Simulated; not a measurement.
System: HgPd, space group P4/mmm (No. 123).

Input file:
```
crystal:
  lattice:
    - [3.0772180735, 0.0, 0.0]
    - [0.0, 3.0772180735, 0.0]
    - [0.0, 0.0, 3.7981092443]
  atoms:
    - { symbol: Hg, position: [0.0, 0.0, 0.0] }
    - { symbol: Pd, position: [0.5, 0.5, 0.5] }
basis:
  ecutwfc: 420
  ecutrho_ratio: 4
kpoints:
  mp_grid: { grid: [12, 12, 10] }
hamiltonian:
  xc: pbe
scf:
  occupations: { method: methfessel_paxton, width: 0.2 }
output: {}
phonons:
  supercell: [2, 2, 2]
  qpath:
    path:
      - [[0.0, 0.0, 0.0], [0.0, 0.5, 0.0], [0.5, 0.5, 0.0], [0.0, 0.0, 0.0], [0.0, 0.0, 0.5], [0.0, 0.5, 0.5], [0.5, 0.5, 0.5], [0.0, 0.0, 0.5]]
      - [[0.0, 0.5, 0.0], [0.0, 0.5, 0.5]]
      - [[0.5, 0.5, 0.0], [0.5, 0.5, 0.5]]
    npoints: 6
  electrical_resistivity: { mesh: [24, 24, 20], temperatures: [50, 100, 200, 300, 500] }
  superconductivity: { mesh: [24, 24, 20], eliashberg_equations: false }
```

Run as:
```bash
dft run input.yaml --threads 8 --pin off --max-ram 15360MiB --backend cpu --events-out ev --progress --plain --runs-dir out
```

Calculation: plane-wave density functional theory, PAW datasets, Methfessel-Paxton smearing 0.2 eV: resistivity and Hall coefficient from the Boltzmann equation with scattering by harmonic phonons alone, displaced supercell. Level: PBE, no spin polarisation.

```
    setting      value
    PAW set     soft_2
wave cutoff     420 eV
     k mesh   12×12×10
  supercell  (2, 2, 2)
  fine mesh   24×24×20
```

Describe the result: the resistivity xx and resistivity zz against temperature. The temperature takes the values 50, 100, 200, 300, 500 K.

The resistivity xx rises from 0.599 μΩ·cm at temperature 50 K to 10.227 μΩ·cm at 500 K. The resistivity zz rises from 0.341 μΩ·cm at temperature 50 K to 5.428 μΩ·cm at 500 K. The transport lambda xx is 0.167. The transport lambda zz is 0.161.

| temperature (K) | resistivity xx (μΩ·cm) | resistivity zz (μΩ·cm) |
| --- | --- | --- |
| 50 | 0.599 | 0.341 |
| 100 | 1.787 | 0.958 |
| 200 | 3.964 | 2.101 |
| 300 | 6.062 | 3.210 |
| 500 | 10.227 | 5.428 |

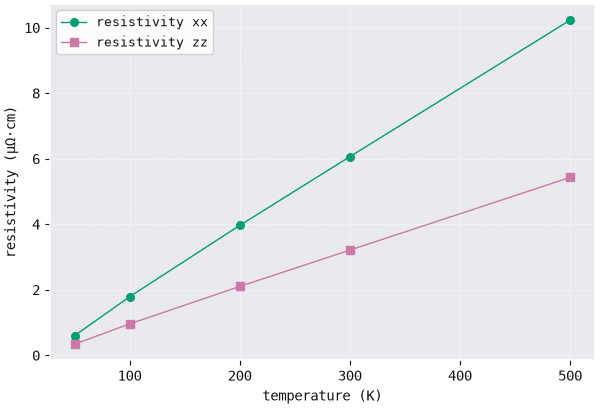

Note: no spin-orbit coupling, which matters for these elements; not converged in the fine mesh; small supercell, couplings not converged in it.

The PBE phonon run behind this took 2.4 min (wall time) on 8 threads of Arm Neoverse V2, with a peak memory of 4 GiB. The host was shared, so the time is rough. The program was a development build.
